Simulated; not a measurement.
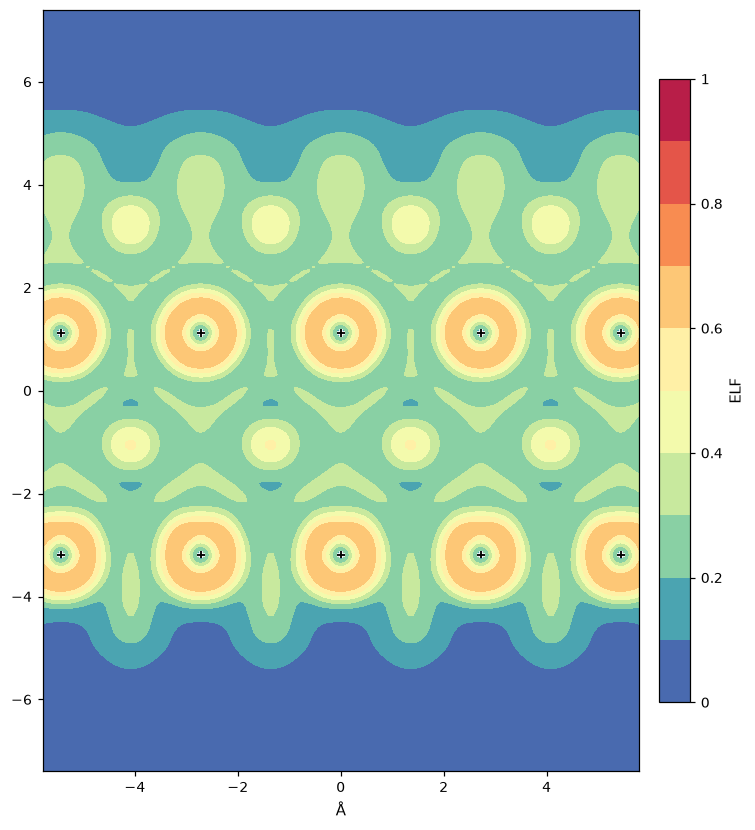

The electron localisation function on a plane through atoms (crosses mark nuclei in the plane).

All numbers below come from DFT PBE, scalar-relativistic, plane waves, PAW.

Candidates:
A. Al4Ga4P7 (cell with a defect), a = 7.79 Å, b = 7.79 Å, c = 7.79 Å, α = 90.08°, β = 119.95°, γ = 119.95°. Computed pressure about −3 GPa in this cell; computed without spin polarisation.
B. Mg4Zn3O8 (cell with a defect), a = 6.06 Å, b = 6.06 Å, c = 6.06 Å, α = 60.29°, β = 60.29°, γ = 60.29°. Computed pressure about −3 GPa in this cell.
C. Ru (slab), a = 5.44 Å, b = 5.44 Å, c = 22.45 Å, α = 90.00°, β = 90.00°, γ = 120.00°. Relaxed with some atoms or directions held in place (force components of up to 0.7 eV/Å remain); computed without spin polarisation.

Which candidate gave the map?

Answer. Candidate C: Ru on the (100) plane of the calculation cell, a cut from vacuum to vacuum, which holds Ru. Ru–Ru (2.72 Å): the ELF is about 0.30 at the midpoint.

Timing: 3 timed runs behind this (PBE relaxation; inputs of 15 to 16 atoms) took 49 s to 3.2 min of wall time each, on 4 threads of Arm Neoverse V1. The hosts were shared, so the times are rough. The program was a development build.
